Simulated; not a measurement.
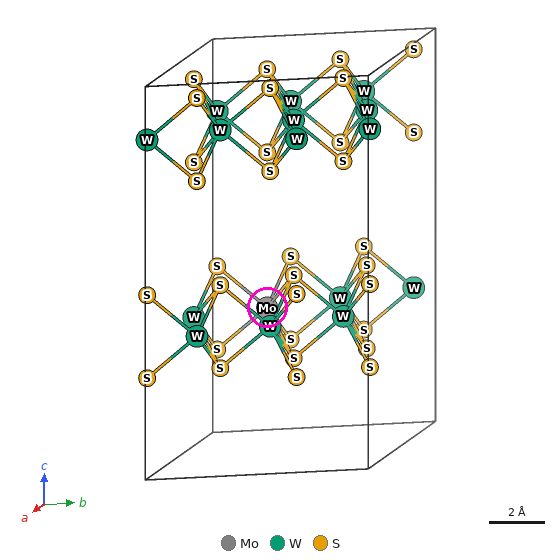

Crystal structure, ball-and-stick style, seen slightly off an axis. Atoms at the boundary of the supercell (the box) are drawn once for each face, edge or corner they touch. The host is WS2, in a cell of 42 sites, and the cell is neutral. A ring marks the defect's site.

> What imperfection does the supercell contain?

Molybdenum on a tungsten site (a substitutional impurity). It is bonded to six S in a trigonal prismatic arrangement at about 2.4 Å. Not all metal-metal contacts are counted.

Electronic-structure method: DFT PBE, scalar-relativistic, plane waves, PAW. Parameters: a 420 eV plane-wave basis, a 2×2×2 grid in reciprocal space, Gaussian smearing of 0.01 eV, collinear spins.

> Does the cell have a net magnetic moment?

No net moment.

The atoms were relaxed in the host's cell with DFT PBE, scalar-relativistic, plane waves, PAW.

Run time: the PBE relaxation behind this (42 atoms in its input) took 3.3 min on 4 threads of Arm Neoverse V1, with a peak memory of 4.2 GiB. The machine was shared, so the time is rough. The program was a development build.
